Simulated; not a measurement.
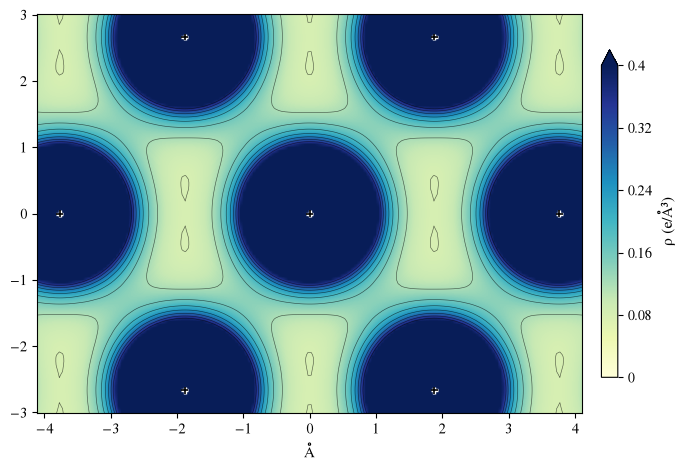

The valence pseudo-density on a plane through atoms (crosses mark nuclei in the plane).

The calculation used an electronic-structure code, Kohn-Sham DFT of a periodic cell, PBEsol with D3(BJ), built-in PAW.

Candidates:
A. Ti, a = 3.01 Å, b = 3.01 Å, c = 4.77 Å, α = 90.00°, β = 90.00°, γ = 120.00°. Space group P6₃/mmc; computed pressure about −16 GPa in this cell.
B. In, a = 3.77 Å, b = 3.77 Å, c = 3.77 Å, α = 90.00°, β = 90.00°, γ = 90.00°. Space group Im-3m; a structure from a database of computed crystals, not necessarily the ambient phase; computed pressure about −3 GPa in this cell.

Q: Which candidate gave the map?

A: Candidate B: In on the (101̄) plane of the conventional cell, which holds In. In–In (3.26 Å): ρ is about 0.14 e/Å³ halfway.

Run times: two timed runs behind this (PBEsol+D3(BJ) single point) took 1.1 s of wall time each, on 1 to 2 threads of Arm Neoverse V2. The hosts were shared, and the program was a development build.
